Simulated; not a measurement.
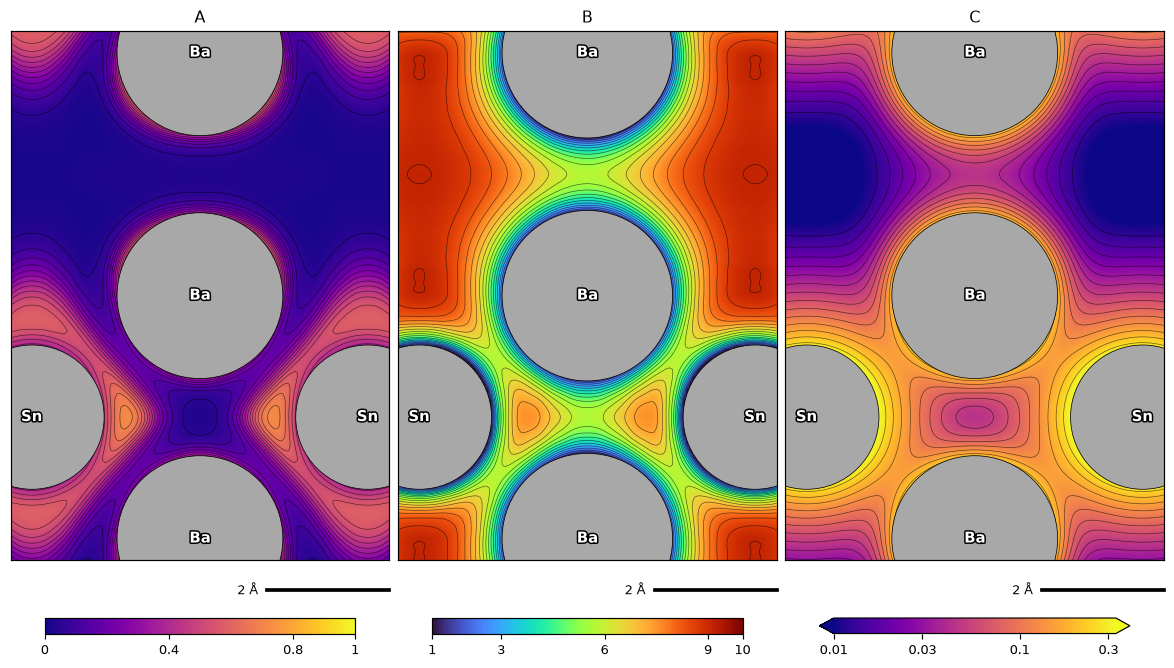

BaMgSn: 3 fields on the (010) plane of the conventional cell, with unlabelled colour scales. Grey discs cover the atomic cores.

Space group P4₂/mmc; a cell that goes back to a database of computed crystals (as listed there, or changed since), not necessarily the ambient phase.

Computed with DFT PBE, scalar-relativistic, plane waves, PAW.

```xyz
6
Lattice="3.8998 3.8998 0.0000 -3.8998 3.8998 0.0000 0.0000 0.0000 7.9790" Properties=species:S:1:pos:R:3 pbc="T T T"
Mg    0.0000    3.8998    1.9947
Ba    0.0000    0.0000    5.9842
Mg    0.0000    3.8998    5.9842
Ba    0.0000    0.0000    1.9947
Sn    1.9499    1.9499    3.9895
Sn   -1.9499    1.9499    0.0000
```

### The panels show electron localisation function, electrostatic potential energy of an electron and valence pseudo-density in some order. Assign them.

Panel A: electron localisation function. Panel B: electrostatic potential energy of an electron (low next to the atoms, rising into the space between them). Panel C: valence pseudo-density. From the grid: Ba–Sn (3.40 Å): the density is about 0.15 e/Å³ at the midpoint; the ELF peaks at about 0.55 in the valence shell of Sn, 1.4 Å from its nucleus, and drops to about 0.15 between the two atoms; no shared electron pair shows on this line.

Run time: the PBE cell relaxation behind this (6 atoms in its input) took 2.2 min (wall time) on one thread of AMD EPYC 7R43 (Zen 3), with a peak memory of 0.77 GiB. Command: `dft run input.yaml --threads 1 --pin off --max-ram 2560MiB --backend cpu --events-out ev --progress --plain --runs-dir out`. The host was shared, so the time is rough. The program was a development build.
